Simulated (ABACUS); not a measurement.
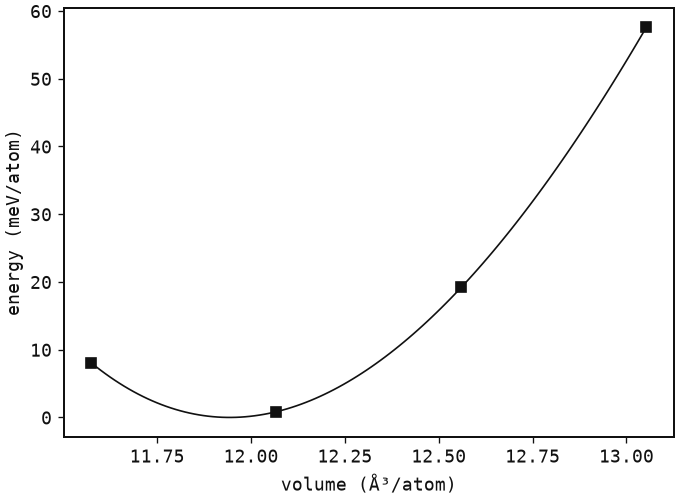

Method: DFT in plane waves or numerical atomic orbitals with pseudopotentials, collinear spins; energies at scaled volumes of the given cell, shape and fractions fixed, counted from the fit's minimum, third-order Birch-Murnaghan fit (ABACUS 3.10.1). Level: LDA, collinear spin.

- k mesh: 8×8×4
- occupations: Fermi–Dirac
- smearing width: 0.05 eV
- potentials: PseudoDojo NC SR 0.4.1 LDA stringent
- wave cutoff: 1891 eV
- density cutoff: 7565 eV
- program settings: basis pw

Cell as given: a = 2.684 Å, b = 2.684 Å, c = 5.128 Å, α = 90.00°, β = 90.00°, γ = 90.00°; 3 atoms.

Caption: Energy against volume for FeSi₂, space group P4/mmm (No. 123).

A third-order Birch–Murnaghan fit gives V0 = 11.94 Å³/atom, B0 = 213 GPa and B′ = 4.9. The energy is 8.03 meV/atom at volume 11.57 Å³/atom and 57.58 meV/atom at 13.05 Å³/atom; the lowest computed point is at volume 12.07 Å³/atom (0.85 meV/atom), and no other minimum shows.

Keep in mind: the atomic fractions, and in a volume scan the shape, are frozen while scaling, which makes layered, chain and framework solids too stiff.

Input of the run:
```
INPUT_PARAMETERS
suffix              FeSi2
calculation         scf
basis_type          pw
pseudo_dir          ./
symmetry            1
dft_functional      pz
ecutwfc             139
pseudo_rcut         10
nspin               2
nbands              18
ks_solver           dav
smearing_method     fd
smearing_sigma      0.00367493
scf_thr             1e-08
scf_nmax            100
mixing_type         broyden
mixing_beta         0.4
cal_force           1
cal_stress          1
kpar                4
```

Command:
```bash
OMP_NUM_THREADS=1 mpirun -np 4 abacus > log
```

Time and hardware: 5 timed runs behind this (LDA equation of state; inputs of 3 atoms) took 37 s to 3 min of wall time each (median 46 s), on 4 MPI ranks of Intel Xeon Platinum 8488C (Sapphire Rapids). The hosts were shared with other jobs, which can slow a run.
